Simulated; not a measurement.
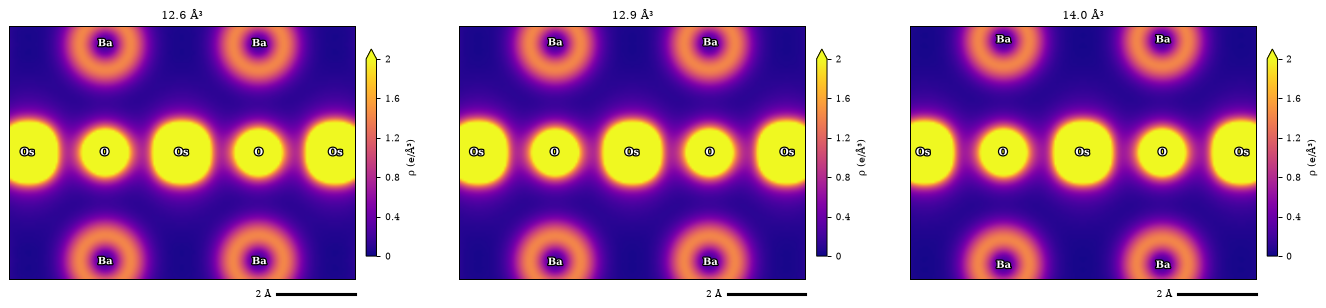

BaOsO₃. The valence electron density of cells scaled evenly to different volumes (given per atom above each panel), on the (101) plane of each (indices in the axes of the cell below), at one length scale and on one colour scale.

A structure from a database of computed crystals, not necessarily the ambient phase.

Theory: Kohn-Sham DFT of a periodic cell, PBE, built-in PAW.

In a PAW calculation such maps are meaningful between the atoms, not at the nuclei.

The largest cell:

```
CELL_PARAMETERS angstrom
4.11771 0.00000 0.00000
0.00000 4.11771 0.00000
0.00000 0.00000 4.11771
ATOMIC_POSITIONS crystal
Os 0.50000 0.50000 0.50000
Ba 0.00000 0.00000 0.00000
O 0.50000 0.50000 0.00000
O 0.50000 0.00000 0.50000
O 0.00000 0.50000 0.50000
```

| volume (Å³/atom) | Os–O contact in the plane (Å) | ρ at its midpoint (e/Å³) | pressure (GPa) | 
| --- | --- | --- | --- |
| 12.62 | 1.991 | 0.825 | 8.8 | 
| 12.89 | 2.005 | 0.798 | 4.3 | 
| 13.43 | 2.032 | ? | ? | 
| 13.96 | 2.059 | 0.703 | −9.1 | 

What values belong in the row with question marks?

Answer. Over the known rows ln ρ falls by 2.35 per Å of Os–O distance (a least-squares line), which gives 0.749 e/Å³ at 2.032 Å; the calculation gives 0.747 e/Å³. For the pressure, a straight line in volume between the neighbouring rows gives −2.5 GPa; the calculation gives −3.2, lower because pressure rises ever faster on compression.

Time and hardware: 4 timed runs behind this (PBE single point; inputs of 5 atoms) needed 1.5 to 1.7 s of wall time each, on 2 threads of Arm Neoverse V2. Launch command: `dft run input.yaml --threads 2 --pin off --max-ram 5120MiB --backend cpu --events-out ev --progress --plain --runs-dir out`. The hosts were shared, and the program was a development build.
